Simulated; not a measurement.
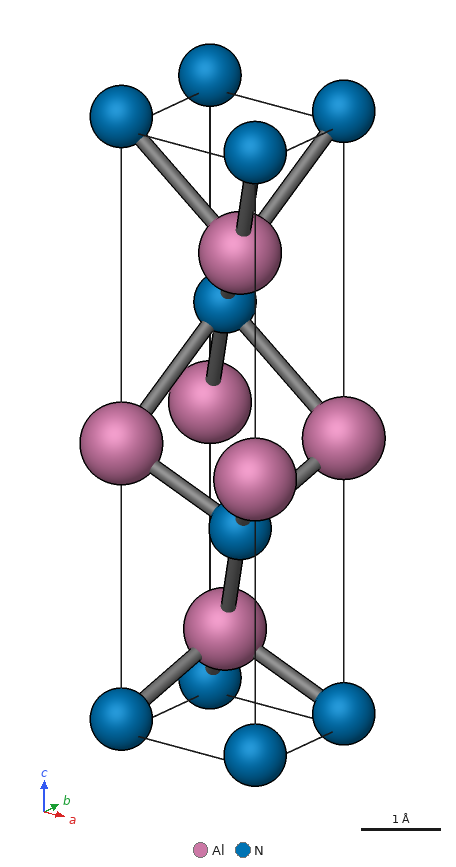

Ball-and-stick drawing of the structure, looking from a general direction. One conventional unit cell is outlined, and atoms on its boundary appear in each equivalent place.

AlN, space group R3m (No. 160), a = 2.85 Å, b = 2.85 Å, c = 7.82 Å, α = 90.00°, β = 90.00°, γ = 120.00°.

Electronic-structure method: DFT PBE, scalar-relativistic, plane waves, PAW. Parameters: a kinetic-energy cutoff of 420 eV, k-points about 0.27 Å⁻¹ apart, Gaussian smearing of 0.02 eV, no spin polarisation.

**Does it come out as a metal, or with a gap?**

A semiconductor at this level, with a gap of 2.79 eV on the k-mesh (the true edges may lie between mesh points, so the gap can be somewhat smaller).

**What pressure does the calculation give for this cell?**

The computed pressure is -1.5 GPa (stretched: it would shrink). The stress isn't hydrostatic: its largest component is 19.6 GPa in size.

Starting structure: a structure listed in the Materials Project. The cell was then strained or its atoms displaced on purpose. It was run through an electronic-structure code as a DFT input.

Timing: the PBE single point behind this (2 atoms in its input) needed 5.5 s of wall time on one thread (processor not recorded). Command: `dft run input.yaml --threads 1 --pin off --max-ram 1331MiB --backend cpu --events-out ev --progress --plain --runs-dir out`. The program was a development build.
